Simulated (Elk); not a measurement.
# Energy of AlPt along an even scaling of the cell

System: AlPt (2 atoms in the cell).
Method: Kohn-Sham DFT of a periodic cell, LDA, APW+lo converged, no spin polarisation (Elk 11.2.3 (patched build)).

The 7 runs differ only in the geometry, by an even scaling of the cell at fixed fractional positions. The structure derives from a Materials Project entry.

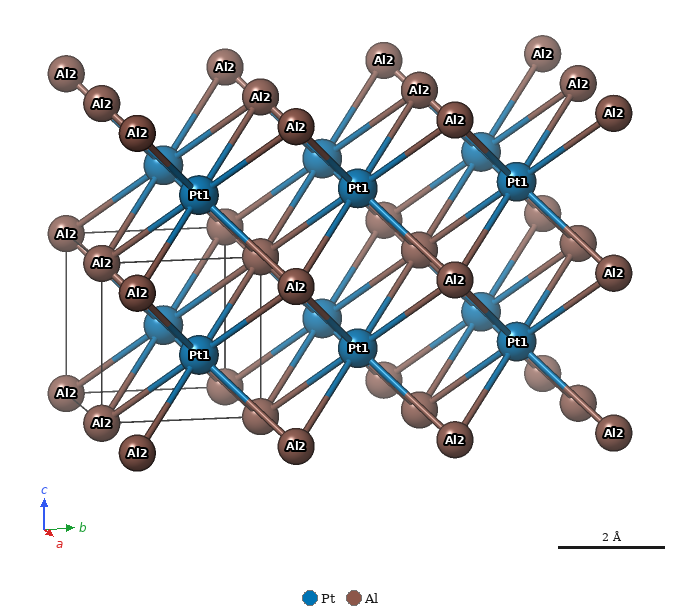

Figure 1. The structure of run 4 (ball-and-stick view of the cell of the calculation, repeated 2 × 3 × 2, seen slightly off an axis; atoms are numbered from 1 in the order of the input). An atom can appear more than once, as a periodic image.

### Input (elk.in) of run 4
```
tasks
  0

xctype
  3

rgkmax
  10.0

gmaxvr
  20.0

lmaxapw
  10

lmaxo
  8

nrmtscf
  1.5

nxlo
  2

lorbcnd
  .true.

nempty
  8

epspot
  1e-06

epsengy
  1e-05

maxscl
  120

stype
  3

swidth
  0.001837466

tforce
  .true.

sppath
  './'

avec
  5.84217524168 0.00000000000 0.00000000000
  0.00000000000 5.84217524168 0.00000000000
  0.00000000000 0.00000000000 5.84217524168

atoms
  2
  'Pt.in'
  1
  0.5000000000 0.5000000000 0.5000000000   0.000 0.000 0.000
  'Al.in'
  1
  0.0000000000 0.0000000000 0.0000000000   0.000 0.000 0.000

ngridk
  9 9 9
```

### Species file Pt.in of run 4
```
 'Pt'                                       : spsymb
 'platinum'                                 : spname
  -78.0000                                  : spzn
   355605.4401                              : spmass
  0.226455E-06    2.6500    42.0382    700    : rminsp, rmt, rmaxsp, nrmt
  22                                        : nstsp
   1   0   1   2.00000  T                   : nsp, lsp, ksp, occsp, spcore
   2   0   1   2.00000  T
   2   1   1   2.00000  T
   2   1   2   4.00000  T
   3   0   1   2.00000  T
   3   1   1   2.00000  T
   3   1   2   4.00000  T
   3   2   2   4.00000  T
   3   2   3   6.00000  T
   4   0   1   2.00000  T
   4   1   1   2.00000  T
   4   1   2   4.00000  T
   4   2   2   4.00000  T
   4   2   3   6.00000  T
   4   3   3   6.00000  F
   4   3   4   8.00000  F
   5   0   1   2.00000  T
   5   1   1   2.00000  F
   5   1   2   4.00000  F
   5   2   2   4.00000  F
   5   2   3   5.00000  F
   6   0   1   1.00000  F
   1                                        : apword
    0.1500   0  F                           : apwe0, apwdm, apwve
   0                                        : nlx
   7                                        : nlorb
   0   2                                    : lorbl, lorbord
    0.1500   0  F                           : lorbe0, lorbdm, lorbve
    0.1500   1  F
   1   2                                    : lorbl, lorbord
    0.1500   0  F                           : lorbe0, lorbdm, lorbve
    0.1500   1  F
   2   2                                    : lorbl, lorbord
    0.1500   0  F                           : lorbe0, lorbdm, lorbve
    0.1500   1  F
   3   2                                    : lorbl, lorbord
    0.1500   0  F                           : lorbe0, lorbdm, lorbve
    0.1500   1  F
   3   2                                    : lorbl, lorbord
    0.1500   0  F                           : lorbe0, lorbdm, lorbve
   -2.5235   0  T
   1   2                                    : lorbl, lorbord
    0.1500   0  F                           : lorbe0, lorbdm, lorbve
   -1.9151   0  T
   2   2                                    : lorbl, lorbord
    0.1500   0  F                           : lorbe0, lorbdm, lorbve
   -0.2143   0  T
```

### Species file Al.in of run 4
```
 'Al'                                       : spsymb
 'aluminium'                                : spname
  -13.0000                                  : spzn
   49184.33496                              : spmass
  0.554700E-06    2.0800    55.3437    400    : rminsp, rmt, rmaxsp, nrmt
   6                                        : nstsp
   1   0   1   2.00000  T                   : nsp, lsp, ksp, occsp, spcore
   2   0   1   2.00000  T
   2   1   1   2.00000  F
   2   1   2   4.00000  F
   3   0   1   2.00000  F
   3   1   1   1.00000  F
   1                                        : apword
    0.1500   0  F                           : apwe0, apwdm, apwve
   0                                        : nlx
  4    : nlorb
   0   2                                    : lorbl, lorbord
    0.1500   0  F                           : lorbe0, lorbdm, lorbve
    0.1500   1  F
   1   2                                    : lorbl, lorbord
    0.1500   0  F                           : lorbe0, lorbdm, lorbve
    0.1500   1  F
   1   2                                    : lorbl, lorbord
    0.1500   0  F                           : lorbe0, lorbdm, lorbve
   -2.5562   0  T
   2   2
    0.3000   0  F
    0.3000   1  F
```

Command:
```bash
OMP_NUM_THREADS=2 elk
```

Run 2 differs from it as follows:
```diff
-  5.84217524168 0.00000000000 0.00000000000
-  0.00000000000 5.84217524168 0.00000000000
-  0.00000000000 0.00000000000 5.84217524168
+  5.76321724852 0.00000000000 0.00000000000
+  0.00000000000 5.76321724852 0.00000000000
+  0.00000000000 0.00000000000 5.76321724852
```

### Results, with one run withheld

| run | volume per atom (Å³) | free energy per atom, from the lowest run given (meV) |
| --- | --- | --- |
| 1 | 13.888 | 0.00 |
| 2 | 14.183 | ? |
| 3 | 14.478 | 7.72 |
| 4 | 14.774 | 22.38 |
| 5 | 15.069 | 43.15 |
| 6 | 15.365 | 69.32 |
| 7 | 15.660 | 100.26 |

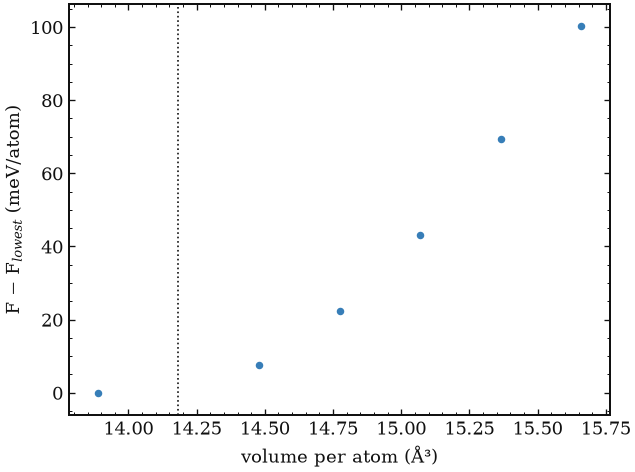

Figure 2. Free energy per atom of the runs given; the dotted line marks run 2.

What should run 2 give?

A cubic polynomial in V^(−2/3) (the Birch–Murnaghan form), fitted to the 6 runs given, misses them by at most 0.03 meV per atom. With x = V^(−2/3) − 0.16550 Å⁻², it reads F = 27.353 − 8853.2 x + 6.8005e+05 x² + 1.5727e+06 x³ (meV per atom). At run 2 it gives −0.02 meV per atom, and the run itself gives −0.04. The fit has its minimum at 14.035 Å³ per atom, where V d²F/dV² gives 213 GPa: the bulk modulus at this level, since symmetry fixes the shape and the positions.

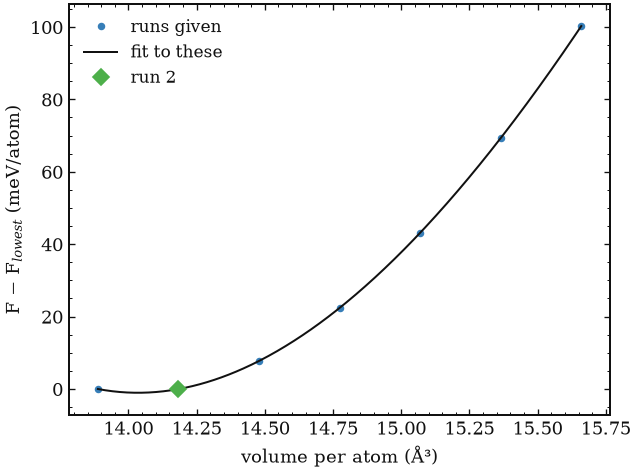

Figure 3. The fit and the withheld run.

### End of the output (run 2)
```
[...]
 core                        :    52.00000000
 valence                     :    39.00000000
 interstitial                :    2.668412559
 muffin-tins (core leakage)
  species : 1 (Pt)
   atom 1                    :    77.27914897     (  0.3564072129E-03)
  species : 2 (Al)
   atom 1                    :    11.05243847     (  0.9358421918E-03)
 total in muffin-tins        :    88.33158744
 total calculated charge     :    90.99883819
 total charge                :    91.00000000
 error                       :   0.1161808872E-02

┌──────────────────────────────┐
│ Self-consistent loop stopped │
└──────────────────────────────┘

Warning : core states of species 1 leak from the muffin-tin :   0.3564072129E-03

Warning : core states of species 2 leak from the muffin-tin :   0.9358421918E-03

Wrote STATE.OUT

Forces :
 species :    1 (Pt)
  atom :    1
   Hellmann-Feynman          :     0.00000000   -0.00000000    0.00000000
   IBS                       :    -0.00000000    0.00000000    0.00000000
   total force               :    -0.00000000    0.00000000    0.00000000
   total magnitude           :     0.00000000
 species :    2 (Al)
  atom :    1
   Hellmann-Feynman          :     0.00000000    0.00000000    0.00000000
   IBS                       :     0.00000000   -0.00000000    0.00000000
   total force               :     0.00000000   -0.00000000    0.00000000
   total magnitude           :     0.00000000
```

The program warns: core states of species 1 leak from the muffin-tin; core states of species 2 leak from the muffin-tin. Spin–orbit coupling is left out, which matters for Pt.

Time and hardware: 7 timed runs behind this (LDA equation of state; inputs of 2 atoms) took 29 to 34 s of wall time each (median 32 s), on 2 threads of Arm Neoverse V2. The hosts were shared, so the times are rough.
